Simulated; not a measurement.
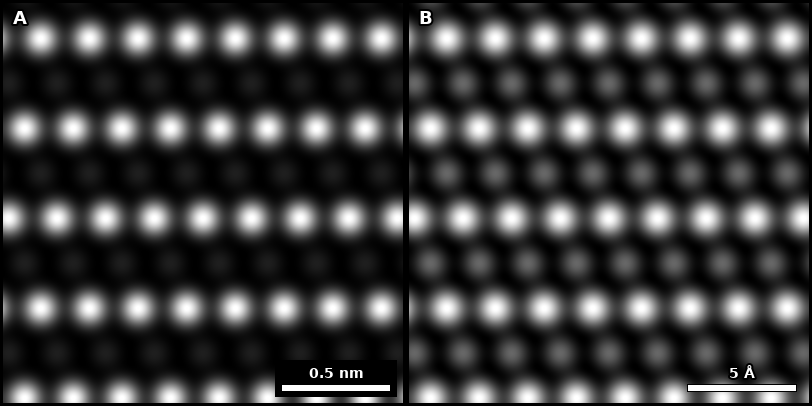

Two simulated images of the same area of MnIr (R-3m, No. 166) along [100], with a probe of 1.30 Å. One is incoherent Z contrast (Z^1.7 per atom), the other the projected potential of neutral atoms blurred by the probe (iDPC-like, thin sample). Brightness is counted from the darkest point of the image. Model: the geometry given to an electronic-structure calculation, possibly off equilibrium.

**Which panel is which, and how can one tell?**

A is the Z-contrast image and B the potential image. The columns of 1 Mn per repeat reach about 12 % of the brightest peak (1 Ir) in A but about 40 % in B, mainly since the potential grows much more slowly with atomic number.
